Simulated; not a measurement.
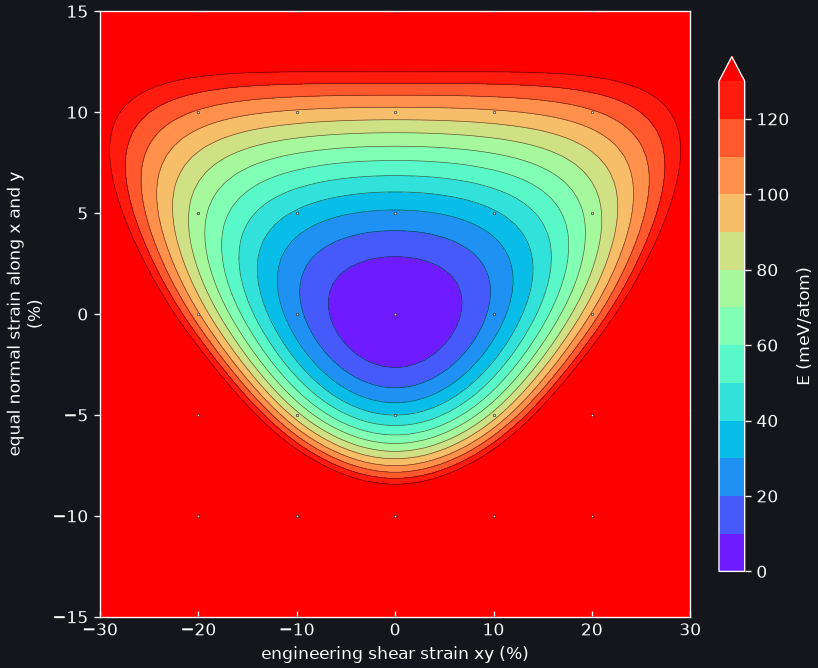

CaC₂ (I4/mmm, No. 139; 3 atoms in the cell). The energy is mapped over two homogeneous strains (x along [1 0 0], y along [0 1 0], z along [0 0 1] of the conventional cell). The first coordinate is: engineering shear strain xy; the second: equal normal strain along x and y. Nothing is relaxed (fractional coordinates fixed). Grid: 7 × 7 points; 28 points were computed and 21 follow by symmetry. Points are written as (first, second). Energies: meV/atom, counted from the lowest grid point. The band gap closes in part of the range. Level of theory: DFT r2SCAN, scalar-relativistic, plane waves, PAW. Settings: cutoff 520 eV, k-mesh 10×10×10, gaussian smearing 0.05 eV, no spin polarisation.

The picture shows filled contours, dots at the grid points, one colour for all values above the top of the scale. Between grid points the surface is interpolated.

> Where is the minimum, and how stiff is the crystal against these two strains (in GPa)?

The interpolated minimum is at 0.0 % and 0.0 %. Divided by the cell volume of 47.8 Å³, the second derivatives of the energy there are about 45 GPa along the first strain and 270 GPa along the second, with a cross term of about 0 GPa (clamped ions). Round the minimum the two coordinates are nearly uncoupled.

The run behind this (3 atoms in its input) took 7.6 min (wall time) on one thread of Arm Neoverse V1. Command: `dft run input.yaml --threads 1 --pin off --max-ram 2048MiB --backend cpu --events-out ev --progress --plain --runs-dir out`. The host was shared with other jobs. The program was a development build.
